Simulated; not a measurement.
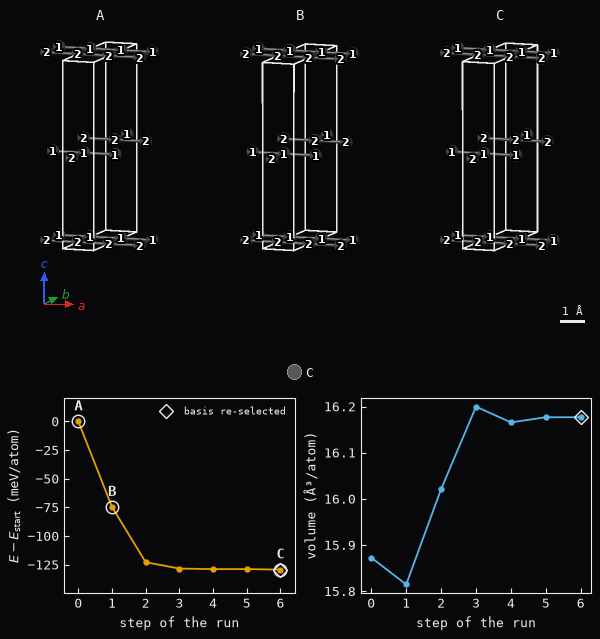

Frames of a relaxation of crystalline C (set up in Immm), marked on the history of the run. Style: ball-and-stick. Shown: the conventional cell (2 times the calculation's cell), slightly off an axis. Lengths and directions refer to the drawn axes.

Case: 2 of 2 Na taken out, relaxed.

Method: DFT PBE, scalar-relativistic, plane waves, PAW. Settings: plane-wave cutoff 420 eV; k-point mesh 16 × 16 × 16; occupations gaussian; smearing width 0.02 eV; no spin polarisation; cell and atoms relaxed; force threshold 0.025 eV/Å; at most 70 steps.

> Describe the path.

The largest moves relative to the cell, 0.064 Å, are those of C1 and C2. C2 goes along +b. The drawn cell changes as follows: a 1.417 → 1.451 Å (+2.4 %), b 5.482 → 5.484 Å (0.0 %), c 8.176 → 8.134 Å (−0.5 %); the volume changes by +1.9 %. Among the contacts that change: C1–C2 1.605 → 1.478 Å, C1–C1 1.417 → 1.451 Å. The space group stays Immm (No. 71). After 5 accepted moves (6 points after the start) the energy has fallen by 129 meV per atom. The largest force component goes from 1.9 to 0.0018 eV/Å. Pressure: −1.08 GPa at the start and 0.03 GPa at the end. The SCF was repeated once at an unchanged geometry on a basis and grid sized afresh for the cell, which shifted the energy by 0.5 meV per atom at most. From step 0 to 1: C atoms move most (0.02 Å), volume −0.4 %, energy −74.6 meV per atom. From step 1 to 6: C atoms move most (0.04 Å), volume +2.3 %, energy −54.7 meV per atom.

Timing: the PBE cell relaxation behind this (2 atoms in its input) took 43 s (wall time) on 2 threads of AMD EPYC 7R43 (Zen 3), with a peak memory of 0.55 GiB. Command: `dft run input.yaml --threads 2 --pin off --max-ram 5120MiB --backend cpu --events-out ev --progress --plain --runs-dir out`. The host was shared, and the program was a development build.
